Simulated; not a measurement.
KC$_{8}$, 72 atoms, a = 4.96 Å, b = 8.59 Å, c = 20.92 Å, α = 90.00°, β = 90.00°, γ = 90.00°.

Space group Fddd; a cell that goes back to a database of computed crystals (as listed there, or changed since), not necessarily the ambient phase.

Level of theory: DFT PBEsol, scalar-relativistic, plane waves, PAW.

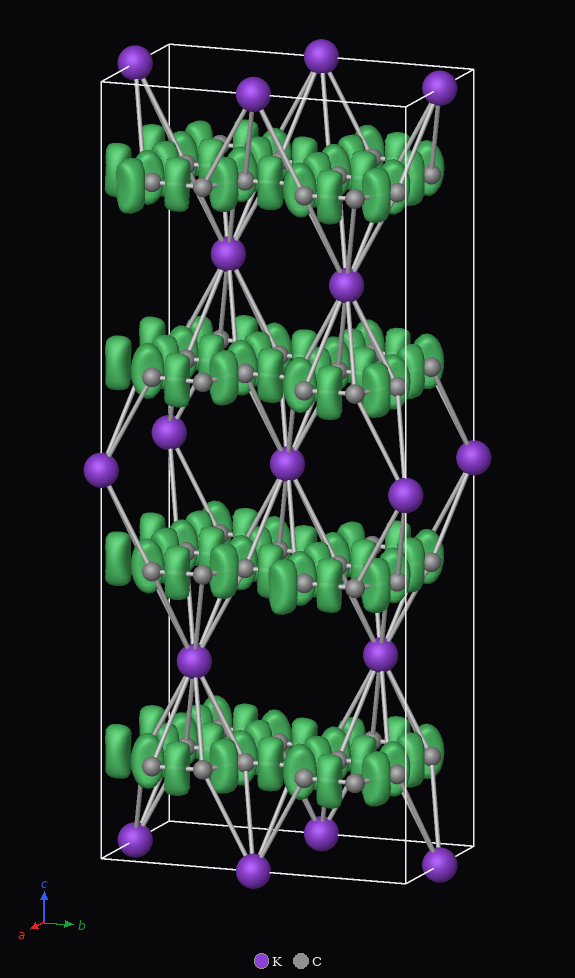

KC$_{8}$. Isosurface of the electron localisation function at 0.75 (green), seen slightly off an axis. Core shells and regions of very low density are left out. Sticks mark near contacts.

In a PAW calculation such maps are meaningful between the atoms, not at the nuclei.

Q: Describe the localisation domains.

A: At this value the surface marks out 96 regions between bonded C–C atoms, counted in one cell of 72 atoms. Regions shared between cells count once. Profiles from the grid: C–C (1.43 Å): the ELF peaks at about 0.95 between the atoms. K–C (2.98 Å): the ELF is about 0.05 at the midpoint; no localised pair shows between them.

Q: Metal or insulator at this level of theory?

A: It is gapless in this calculation (a metal or semimetal).

Time and hardware: the PBEsol single point behind this (18 atoms in its input) took 74 s of wall time on 8 threads of Arm Neoverse V2, with a peak memory of 3.2 GiB. Command: `dft run input.yaml --threads 8 --pin off --max-ram 22528MiB --backend cpu --events-out ev --progress --plain --runs-dir out`. The host was shared, and the program was a development build.
